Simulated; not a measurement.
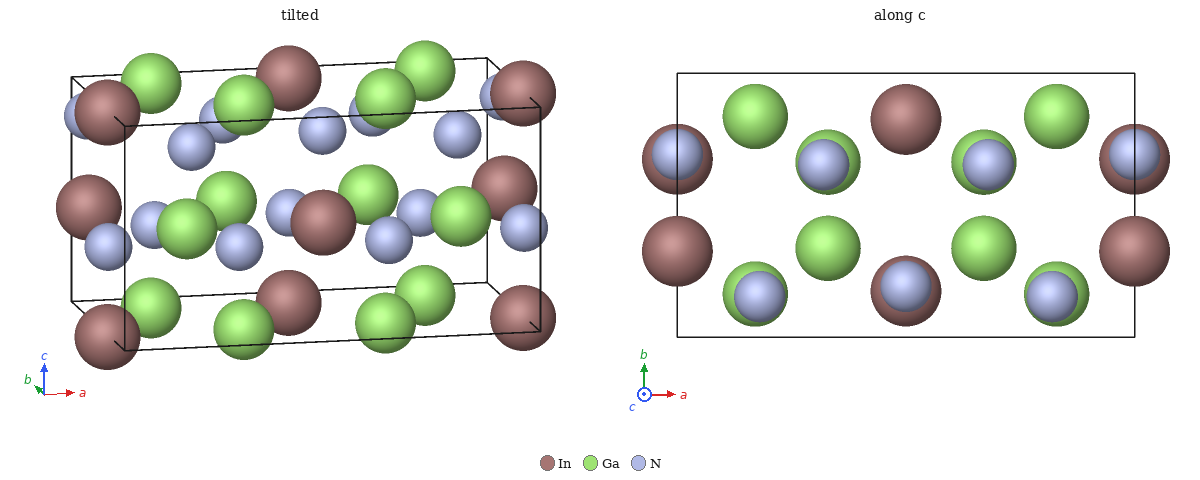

A spheres-only rendering, viewed slightly off an axis and along the c axis. The wireframe shows the conventional unit cell. Cell: a = 10.021 Å, b = 5.780 Å, c = 5.398 Å, α = 90.00°, β = 90.00°, γ = 90.00°.

In words:

- The formula is InGa$_{2}$N$_{3}$.
- The atoms follow space group Cmc2_1 (No. 36); the Bravais lattice is base-centred orthorhombic.
- Atoms per cell: 24 (4 In, 8 Ga, 12 N).
- Each In atom has four N in a tetrahedral arrangement at about 2.2 Å around it. Ga is linked to four N in a tetrahedral arrangement at about 2.0 Å. N takes two kinds of site: 8b with three Ga and one In in a distorted tetrahedral arrangement (about 2.0 Å to Ga, 2.2 Å to In); 4a with two In and two Ga in a distorted tetrahedral arrangement (about 2.2 Å to In, 2.0 Å to Ga).

The model was built from a structure listed in the Materials Project. Earlier steps of the study, as a rule a relaxation of our own, may have changed the cell and positions, so they can lie some per cent off the listed ones. A calculation with the program used it as input.

Run time: a run of the calculation behind this (12 atoms in its input, 2 SCF iterations) took 45 s of wall time on 2 threads of virtual AMD Turin (Zen 5), with a peak memory of 0.71 GiB. The host was shared, so the time is rough. The program was a development build.
